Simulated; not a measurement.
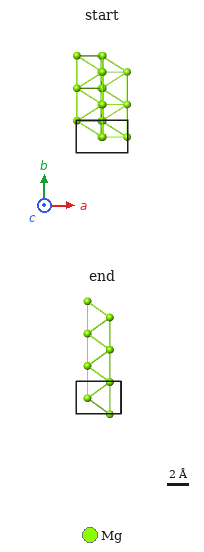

The structure of a crystal of Mg (built on the database_4 type) before (top) and after (bottom) a relaxation, at one scale.

Style: ball-and-stick. Shown: the cell of the calculation, repeated 1 × 3 × 1 with one cell outlined, along the c axis.

Case: structure listed in a database for this formula (P2_1, No. 4).

Computed with DFT PBEsol, scalar-relativistic, plane waves, PAW. Settings: plane-wave cutoff 420 eV; k-point mesh 8 × 12 × 4; occupations gaussian; smearing width 0.1 eV; no spin polarisation; cell and atoms relaxed; force threshold 0.01 eV/Å; at most 80 steps.

Q: Summarise the run.

A: The largest moves relative to the cell, 2.09 Å, are those of Mg atoms. The drawn cell changes as follows: a 5.127 → 4.445 Å (−13.3 %), b 3.242 → 3.217 Å (−0.8 %), c 15.104 → 15.864 Å (+5.0 %), β 90.1° → 90.0°; the volume changes by −9.6 %. Among the contacts that change: Mg–Mg 5.829 → 3.170 Å, Mg–Mg 5.795 → 3.169 Å, Mg–Mg 5.604 → 3.174 Å, Mg–Mg 4.731 → 3.173 Å. The space group (tolerance 0.01 Å) goes from P2_1 (No. 4) to Immm (No. 71). The energy falls by 142 meV per atom in 27 accepted moves (30 points after the start). The largest force component goes from 0.036 to 0.0034 eV/Å. Pressure: −0.08 GPa at the start and 0.00 GPa at the end. The line search rejected the trial steps at points 3, 11 of the run, counted from 0. At 1 point the geometry stayed and the basis and grid were re-selected for the new cell (energy shift of less than 0.05 meV per atom at most each time). The run took of the order of 40 core-minutes on a shared host.
